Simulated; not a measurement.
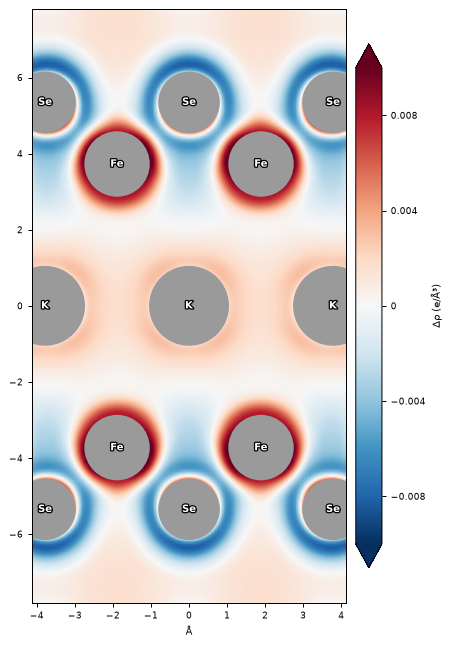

KFe2Se2: difference of two self-consistent densities at the same geometry, ρ(LDA) − ρ(PBE), on the (010) plane of the conventional cell. Grey discs cover the cores, where the PAW densities can't be compared. Cores are masked to 1.0 Å (K), 0.9 Å (Fe) and 0.8 Å (Se).

Space group I4/mmm; spin-polarised. The cell comes from a database of computed structures, not from a measurement.

Both runs: unnamed code, scalar-relativistic, plane waves and PAW, same cutoff, k-points and PAW files (made with PBE).

How does the change of level move the electrons?

Answer. Against PBE, and outside the masked cores, the largest gain lies at the edge of the masked core of Fe, and the largest loss, 0.008 e/Å³, lies 1.0 Å from a selenium nucleus. Bader charges are K +0.78, Fe +0.54 and Se −0.93 e with PBE and K +0.76, Fe +0.47 and Se −0.85 e with LDA. At this volume the pressure is 0 GPa with PBE and −7 GPa with LDA. The integrated |spin density| goes from 6.3 to 6.1 μB in the cell of the calculation, and part of the map comes from this change.

Run times: 85 s (LDA) and 88 s (base cell), on 2 threads of Arm Neoverse N1, on a shared host.
